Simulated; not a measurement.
The calculation's input:

```
crystal:
  lattice:
    - [4.0266103962, 0.0, 0.0]
    - [-2.0133051981, 3.4871468942, 0.0]
    - [0.0, 0.0, 28.270710502]
  atoms:
    - { symbol: Se, position: [0.0, 0.0, 0.1591753415] }
    - { symbol: In, position: [0.6666666667, 0.3333333333, 0.204997989] }
    - { symbol: In, position: [0.6666666667, 0.3333333333, 0.3038451602] }
    - { symbol: Se, position: [0.0, 0.0, 0.349667733] }
    - { symbol: Se, position: [0.0, 0.0, 0.4596755801] }
    - { symbol: In, position: [-0.6666666667, -0.3333333333, 0.5054982276] }
    - { symbol: In, position: [-0.6666666667, -0.3333333333, 0.6043453988] }
    - { symbol: Se, position: [0.0, 0.0, 0.6501679716] }
basis:
  ecutwfc: 420
kpoints:
  mp_grid: { grid: [9, 9, 1] }
hamiltonian:
  xc: pbe
  pseudopotentials: { kind: paw, paw: { folder: soft_1 } }
  dispersion: d3bj
scf:
  occupations: { method: gaussian, width: 0.05 }
output:
  forces: true
  eigenvalues: true
  write_density: true
  write_potential: true
  elf: true
  volumetric_format: npy
efield:
  axis: 3
  dipole_correction: true
  ramp_width: 0.04
```

Run with:

```sh
dft run input.yaml --threads 1 --pin off --max-ram 3072MiB --backend cpu --events-out ev --progress --plain --runs-dir out
```

Not relaxed (largest force 0.4 eV/Å); PAW files of the earlier set (soft_1).

These are results of DFT PBE+D3(BJ), scalar-relativistic, plane waves, PAW, not measurements.

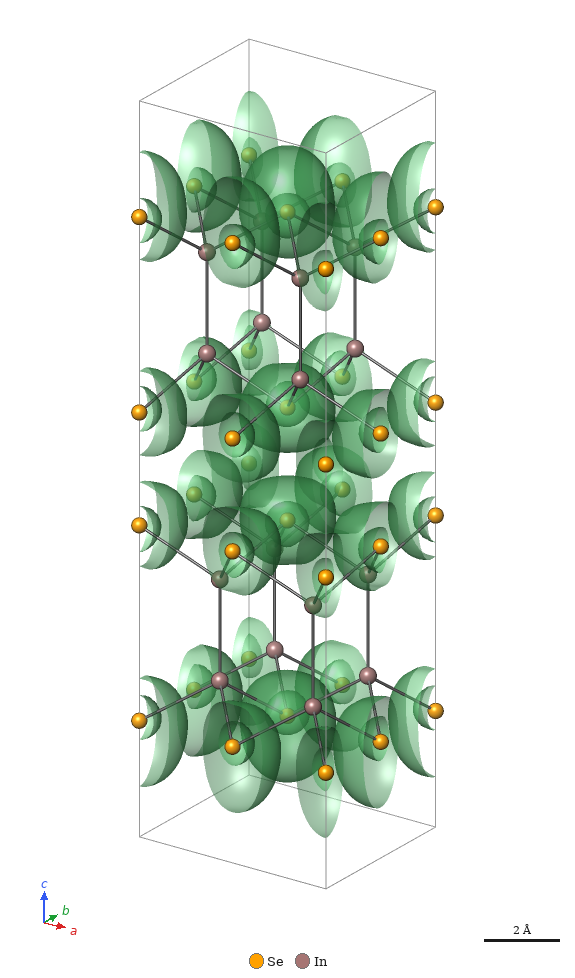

InSe (slab). Isosurface of the electron localisation function at 0.65 (green), seen slightly off an axis. Core shells and regions of very low density are left out. Sticks mark near contacts.

**What do the ELF domains correspond to?**

The surface consists of four regions wrapped around Se (the valence shell of each), counted in one cell of 8 atoms. Counts are for one cell; the picture repeats the cell along the surface.

Values along some short contacts:
In–Se (2.66 Å): the ELF is about 0.50 at the midpoint. In–In (2.79 Å): the ELF reaches about 0.55 near the midpoint.

**Does the calculation give a band gap?**

It is gapped, with a Kohn–Sham gap of 0.86 eV on the k-point mesh (the band edges may lie off the mesh, which would make the gap smaller).

A run of the PBE+D3(BJ) single point behind this (8 atoms in its input) took 13 s of wall time on one thread of AMD EPYC 9R45 (Zen 5), with a peak memory of 0.7 GiB. The host was shared, so the time is rough. The program was a development build.
